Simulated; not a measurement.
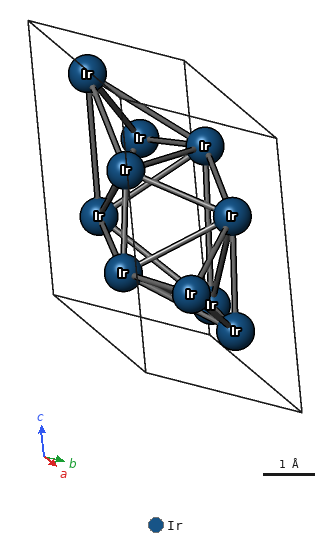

**Figure 1.** The input geometry (ball-and-stick view of the cell of the calculation, seen slightly off an axis). An atom can appear more than once, as a periodic image.

Run report: Ir, single-point calculation

The run: single-point calculation of Ir (8 atoms in the cell). Method and program: DFT PBEsol, scalar-relativistic, plane waves, PAW, no spin polarisation.

The structure derives from a Materials Project entry. It belongs to a series of runs on one base structure; here: all atoms moved at random, sigma 0.25 A a component. Figures and captions count atoms from 1; the log counts them from 0 in places.

**The input**
```yaml
crystal:
  lattice:
    - [-2.7190554922, 0.0, 4.4079330487]
    - [-2.7190554922, 0.0, -4.4079330487]
    - [2.7190554922, -4.7095422611, 0.0]
  atoms:
    - { symbol: Ir, position: [0.4868667149, 0.7577687927, 0.2100061158] }
    - { symbol: Ir, position: [0.5122448566, 0.7986680631, 0.8040008744] }
    - { symbol: Ir, position: [0.0242459528, 0.3330173397, 0.3411376091] }
    - { symbol: Ir, position: [0.1163272357, 0.2923362471, 0.8819810034] }
    - { symbol: Ir, position: [0.4949552909, 0.195271751, 0.2491992765] }
    - { symbol: Ir, position: [0.5089625125, 0.2661347225, 0.6366275738] }
    - { symbol: Ir, position: [0.9092490577, 0.6645627425, 0.221184662] }
    - { symbol: Ir, position: [0.9471483788, 0.6922403415, 0.655862885] }
basis:
  ecutwfc: 420
kpoints:
  mp_grid: { grid: [8, 8, 8] }
hamiltonian:
  xc: pbesol
scf:
  occupations: { method: gaussian, width: 0.15 }
output:
  forces: true
  stress: true
  eigenvalues: true
```

Launch command:
```bash
dft run input.yaml --threads 2 --pin off --max-ram 5120MiB --backend cpu --events-out ev --progress --plain --runs-dir out
```

**What the program printed**
```
Engine: dft, aarch64-unknown-linux-gnu
Pseudopotentials: kind: paw
Pseudopotential: Ir, paw, valence charge 17, recommended cutoff 420 eV (normal), Ir.paw
Functional definition: PBEsol
  exchange = pbesol_x
  correlation = pbesol_c
Crystal: 8 atoms, lattice volume = 112.892 Å³
Basis set: ecut = 420 eV, 2185 PW (Γ), exchange–correlation on 72×72×80 points (8 copies of the dense FFT grid, shifted against one another)
Bands: 82, of which v1, the nominal top of the filled ones, is band 68 counted from 1 (67 counted from 0)
Symmetry: 1 space group operations
Space group: P1 (ITA 1), of the structure as read, at distance tolerance 4.8e-5 Å
k-points: 260 of 512 (time reversal used)
Non-local potential: Ir, projectors of the file, l = 0: 3, l = 1: 2, l = 2: 2, l = 3: 1
PAW form: soft (Blöchl's): semilocal exchange-correlation on the pseudo side does not see the compensation charge
PAW frozen core: Ir, regenerated for the run's functional, and the local potential with it (the file was generated under x = pbe(κ = 0.804, μ = 0.2195149727645171), c = pbe(β = 0.06672455060314922))
PAW one-centre angular grid: Ir, 590 points (default); XC on 64 Gauss nodes
Initial density: superposition of atomic densities (neutral atoms: chi_scale 0, normalization atom), corrected by the library's trained network
Initial wavefunctions: pseudopotential atomic-orbital guess
Functional: x = pbesol(κ = 0.804, μ = 0.12345679012345678), c = pbesol(β = 0.046)
SCF iter   1: F=—  HF=-94378.329767 eV  |F-HF|=—  |Δ(HF+E_count)|=         —  Δρ=1.51e-2  dr2=1.24e-1  ethr=1.77e-3  ⟨swp⟩=5.1  Hψ=75102  notcnv=0  defer=50
preconditioner: auto → Kerker (q_TF=auto, 2.814 Å⁻¹)  [metal: Δε(μ)=0.002 eV  Ē_g=7.693 eV  σ=0.150 eV  W_gap=0.01  n_scr=44 (ndim 8)  ℏωp=29.7 eV  f_vac=0.000  D(μ)=8.62/eV (n_scr^D=94)]
SCF iter   2: F=—  HF=-94378.304313 eV  |F-HF|=—  |Δ(HF+E_count)|=   2.55e-2  Δρ=8.12e-3  dr2=3.85e-2  ethr=9.09e-5  ⟨swp⟩=1.0  Hψ=24700  notcnv=0  defer=50
SCF iter   3: F=—  HF=-94378.295484 eV  |F-HF|=—  |Δ(HF+E_count)|=   8.83e-3  Δρ=8.77e-4  dr2=7.55e-4  ethr=2.83e-5  ⟨swp⟩=2.0  Hψ=29347  notcnv=0  defer=50
SCF iter   4: F=—  HF=-94378.295364 eV  |F-HF|=—  |Δ(HF+E_count)|=   1.20e-4  Δρ=1.68e-4  dr2=4.29e-5  ethr=5.55e-7  ⟨swp⟩=2.2  Hψ=30843  notcnv=0  defer=50
SCF iter   5: F=—  HF=-94378.295357 eV  |F-HF|=—  |Δ(HF+E_count)|=   6.74e-6  Δρ=4.90e-5  dr2=3.04e-6  ethr=3.16e-8  ⟨swp⟩=2.0  Hψ=29160  notcnv=0  defer=50
SCF iter   6: F=—  HF=-94378.295356 eV  |F-HF|=—  |Δ(HF+E_count)|=   5.93e-7  Δρ=9.44e-6  dr2=1.07e-7  ethr=2.23e-9  ⟨swp⟩=2.0  Hψ=28599  notcnv=0  defer=50
SCF iter   7: F=-94378.295356 eV  HF=-94378.295356 eV  |F-HF|=2.94e-9  |Δ(HF+E_count)|=   1.74e-8  Δρ=2.03e-6  dr2=5.81e-9  ethr=7.35e-11  ⟨swp⟩=8.3  Hψ=72796  notcnv=0
SCF 1 converged in 7 iterations: F = -94378.295356 eV  dr2 = 5.81e-9
  greatest PAW one-centre occupation: 1.003 electrons in one spin orbital (limit 2), on the Ir atom at site 4 (counted from 0), in its partial waves of l = 1
SCF converged after 7 iterations
Free energy (F): -94378.295356 eV
Harris-Foulkes:  -94378.295356 eV  (|F-HF|=2.94e-9)
Internal energy: -94378.197127 eV  (E = F + TS)
E sigma→0 (E₀):  -94378.246242 eV
Entropy (-TS):   -0.098230 eV (-12.279 meV/atom)
Fermi energy:    25.988072 eV
--- Per-component energies (eV) ---
  E_band       = -705.505397
  E_kinetic    = 5043.441903
  E_local      = -9750.826954  (includes V_loc(G=0)·N_el)
  E_nonlocal   = 626.638740
  E_hartree    = 3841.211176
  E_xc         = -2145.270577
  E_vxc        = -2414.937365  (∫ρ·V_xc dr)
  E_paw        = -72722.262452  (= ΣΔE_a)
  E_vpaw       = -1892.244101  (= ΣTr[D̂ρ^β])
  E_aug_tail   = 0.000500  (compensation charges beyond the density's cutoff)
  E_ewald      = -19273.251741
  E_core_change = 2.122278  (= ΣΔE_core)
  E_smearing   = -0.098230  (= −TS)
  E_closure    = 0.000000  (closes the sum)
  Σ components = -94378.295356   (vs F -94378.295356, Δ=0.00e0)
--- Forces (eV/Å), atoms counted from 1 ---
  atom   1  Ir     1.96848325   -11.24389410     3.54311093
  atom   2  Ir    -5.02557063     2.82385372     0.22045023
  atom   3  Ir     1.36118596    -0.08523295    10.46898246
  atom   4  Ir     6.45998925     8.25921755     0.92326351
  atom   5  Ir    -5.73228217    16.41248747    -6.83928946
  atom   6  Ir    13.02132592   -14.89832295    -2.08930723
  atom   7  Ir    -9.11188587     7.31770400    -3.74485603
  atom   8  Ir    -2.94125019    -8.58579143    -2.48235645
  max |Σ_I F_I| component: 2.13e-5 eV/Å
--- Stress (GPa, compression-positive) ---
       71.712572     -13.553259      12.057816
      -13.553259      90.483415      10.791434
       12.057815      10.791434      54.182773
  P = ⅓ Tr σ = 72.1263 GPa (721.263 kbar)
--- Band table (eV; the first three rows and the last of 260) ---
  k-point 0: bands = ["-68.0804", "-67.3726", "-67.2669", "-67.0877", "-67.0136", "-66.8863", "-66.7923", "-66.6890", "-26.5870", "-25.8737", "-25.3480", "-25.1582", "-24.8824", "-24.6135", "-24.4076", "-24.2576", "-24.1483", "-24.0576", "-23.9761", "-23.8828", "-23.7388", "-23.6706", "-23.6104", "-23.5880", "-23.5589", "-23.5103", "-23.4490", "-23.3877", "-23.3804", "-23.3070", "-23.2943", "-23.2560", "14.5563", "16.7606", "16.8450", "16.9808", "17.1474", "17.3011", "17.7216", "18.0077", "18.1115", "18.8815", "19.1343", "19.5122", "19.6993", "20.2760", "20.7660", "20.8653", "21.3294", "21.4556", "22.2820", "22.3357", "22.7481", "22.9667", "23.2757", "23.4788", "23.6574", "23.7983", "23.9877", "24.4212", "24.4907", "24.7249", "25.0186", "25.1875", "25.4748", "25.5793", "25.9427", "26.1340", "26.2451", "26.3776", "26.6009", "26.9104", "27.5124", "27.7804", "27.9852", "28.1714", "28.5334", "28.8275", "29.0225", "30.4300", "32.3731", "32.5415"]
  k-point 1: bands = ["-68.0804", "-67.3729", "-67.2666", "-67.0877", "-67.0136", "-66.8863", "-66.7923", "-66.6891", "-26.5847", "-25.8718", "-25.3478", "-25.1544", "-24.8764", "-24.6099", "-24.4124", "-24.2504", "-24.1453", "-24.0689", "-23.9688", "-23.8826", "-23.7418", "-23.6785", "-23.6108", "-23.5944", "-23.5634", "-23.4988", "-23.4509", "-23.3910", "-23.3786", "-23.3099", "-23.2959", "-23.2610", "14.7000", "16.7605", "16.9032", "17.0651", "17.1914", "17.3941", "17.8039", "18.0708", "18.1607", "18.8978", "19.2066", "19.5241", "19.7481", "20.2327", "20.7375", "20.8342", "21.2022", "21.4604", "21.9903", "22.2758", "22.6644", "22.7373", "23.1123", "23.3615", "23.6574", "23.8010", "23.9528", "24.0725", "24.3429", "24.5865", "24.7878", "25.2061", "25.3796", "25.7277", "25.8144", "26.0214", "26.3065", "26.5289", "26.8189", "26.9286", "27.3430", "27.6077", "27.8268", "28.1362", "28.5746", "29.1746", "29.3034", "31.3144", "32.4174", "32.6650"]
  k-point 2: bands = ["-68.0802", "-67.3736", "-67.2658", "-67.0878", "-67.0138", "-66.8861", "-66.7924", "-66.6893", "-26.5791", "-25.8671", "-25.3471", "-25.1452", "-24.8618", "-24.6014", "-24.4224", "-24.2360", "-24.1374", "-24.0845", "-23.9601", "-23.8822", "-23.7505", "-23.6948", "-23.6263", "-23.5923", "-23.5712", "-23.4878", "-23.4503", "-23.3967", "-23.3767", "-23.3146", "-23.2997", "-23.2730", "15.1022", "16.8114", "17.0363", "17.2022", "17.3668", "17.6136", "18.0053", "18.2366", "18.2826", "18.9254", "19.3375", "19.6225", "19.8599", "20.1182", "20.5515", "20.8013", "20.9561", "21.2362", "21.6006", "21.9826", "22.2725", "22.5067", "22.7209", "23.1058", "23.4460", "23.5379", "23.6975", "23.8802", "24.1388", "24.3666", "24.6609", "25.0614", "25.2731", "25.4578", "25.7131", "25.8406", "26.2126", "26.4229", "26.6116", "26.9640", "27.2011", "27.5269", "28.3287", "28.5703", "28.9752", "29.5807", "29.8454", "32.1193", "32.8125", "33.0833"]
  k-point 259: bands = ["-68.0788", "-67.3733", "-67.2666", "-67.0889", "-67.0124", "-66.8855", "-66.7936", "-66.6902", "-26.5691", "-25.7923", "-25.2983", "-25.1079", "-24.8279", "-24.4699", "-24.4365", "-24.3847", "-24.1389", "-24.0308", "-23.9958", "-23.8909", "-23.7615", "-23.7349", "-23.6696", "-23.5990", "-23.5829", "-23.5062", "-23.4629", "-23.4223", "-23.3987", "-23.3357", "-23.3001", "-23.2909", "17.1964", "17.2361", "17.5670", "17.9787", "18.0884", "18.2727", "18.5329", "18.8274", "19.0423", "19.1823", "19.2415", "19.4202", "19.6156", "19.9111", "20.0732", "20.1071", "20.5712", "20.8679", "20.9391", "21.0745", "21.1837", "21.8091", "22.1218", "22.3301", "22.5369", "22.8444", "23.2524", "23.5623", "23.7086", "24.1865", "24.4332", "24.5481", "24.9913", "25.1655", "25.5957", "25.7813", "25.8712", "26.1525", "26.4159", "26.6378", "26.9132", "27.1195", "27.4267", "27.5093", "27.7698", "29.0144", "31.7179", "32.5390", "33.5385", "34.6568"]
```

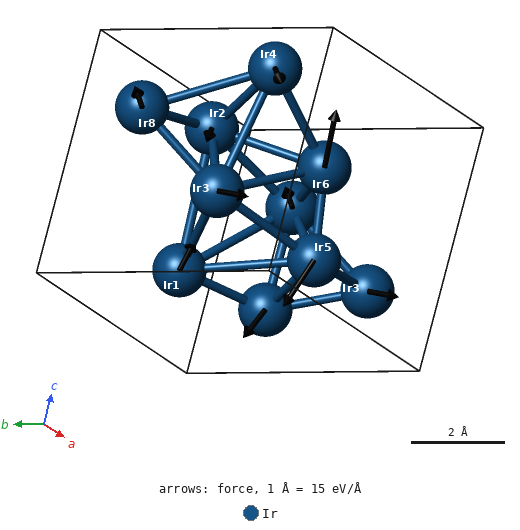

**Figure 2.** Forces on the atoms as black arrows (ball-and-stick view of the cell of the calculation, seen at an oblique angle; atoms are numbered from 1 in the order of the input). The largest act on Ir6 (19.90 eV/Å); Ir5 (18.68 eV/Å); Ir7 (12.27 eV/Å); Ir1 (11.95 eV/Å), among others. The geometry is not a stationary point of this energy.

**Results in brief**

| quantity | value |
| --- | --- |
| outcome | converged |
| space group (tolerance 0.01 Å) | P1 (1) |
| electrons treated | 136 |
| free energy | −94378.2954 eV |
| Fermi energy | 25.988 eV |
| gap on the k-point mesh | none (metallic) |
| pressure | 72.13 GPa |
| largest force (length of the vector) | 19.897 eV/Å |
| hardware | 2 threads of Arm Neoverse V2, 128 GiB of memory available, shared host |
| wall time | 1.9 min (CPU time 3.6 min) |
| peak memory | 1.6 GiB |

**Notes**

Spin–orbit coupling is left out, which matters for Ir. The cell is under a pressure of 72 GPa at this level, so it is not at its volume of zero pressure.
